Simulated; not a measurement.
The calculation's input:

```
crystal:
  lattice:
    - [5.5663060538, 0.0, 0.0]
    - [-2.7831530269, 4.8205624479, 0.0]
    - [0.0, 0.0, 9.25847896]
  atoms:
    - { symbol: Cs, position: [0.33333333, 0.66666667, 0.25] }
    - { symbol: Cs, position: [0.66666667, 0.33333333, 0.75] }
basis:
  ecutwfc: 420
  fft_grid_basis: typed
kpoints:
  mp_grid: { grid: [9, 9, 4] }
hamiltonian:
  xc: pbe
scf:
  occupations: { method: gaussian, width: 0.05 }
  n_extra_bands: 6
output:
  forces: true
  stress: false
  eigenvalues: true
  bader: false
  write_density: false
  volumetric_format: npy
  band_densities:
    - { e_range: [-0.25, 0.25] }
    - { e_range: [-1.2, 0.0] }
    - { e_range: [-10.81, -10.65] }
    - { e_range: [-23.95, -23.89] }
  dos:
    e_range: [-30, 8]
    de: 0.02
    method: { smearing: { sigma: 0.03, scheme: gaussian } }
    projected: { site_lists: { Cs: [Cs] } }
checkpoint:
  read: start.run
  write: ck
  compress: false
  write_wavefunctions: false
  write_every: 100000
```

Run with:

```sh
dft run input.yaml --threads 1 --pin off --max-ram 2560MiB --backend cpu --events-out ev --progress --plain --runs-dir out
```

The picture shows the conventional cell (a = 5.57 Å, b = 5.57 Å, c = 9.26 Å, α = 90.00°, β = 90.00°, γ = 120.00°).

Space group P6_3/mmc. This isn't the usual form at ambient conditions. The cell comes from a database of computed structures, not from a measurement.

Level of theory: DFT PBE, scalar-relativistic, plane waves, PAW.

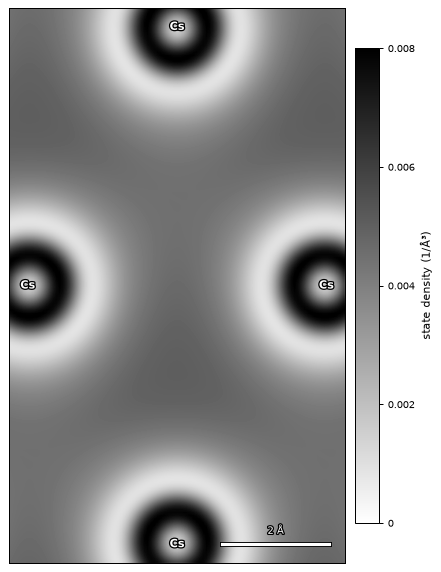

Cs. Density of the Kohn–Sham states from −1.2 to 0.0 eV about the Fermi level (the filled states just under the Fermi level), scaled to one electron a cell: a map on the (001) plane of the conventional cell.

The plotted fields are those of the smooth pseudo-waves, so they aren't physical inside the PAW spheres.

**Describe these states.**

Löwdin projections on the PAW files' atomic orbitals give Cs 6s (over 95 %).

Of two timed runs behind this (inputs of 2 atoms), the shorter needed 5.7 s of wall time and the longer 11 s, on one thread of Arm Neoverse V2. The hosts were shared with other jobs. The program was a development build.
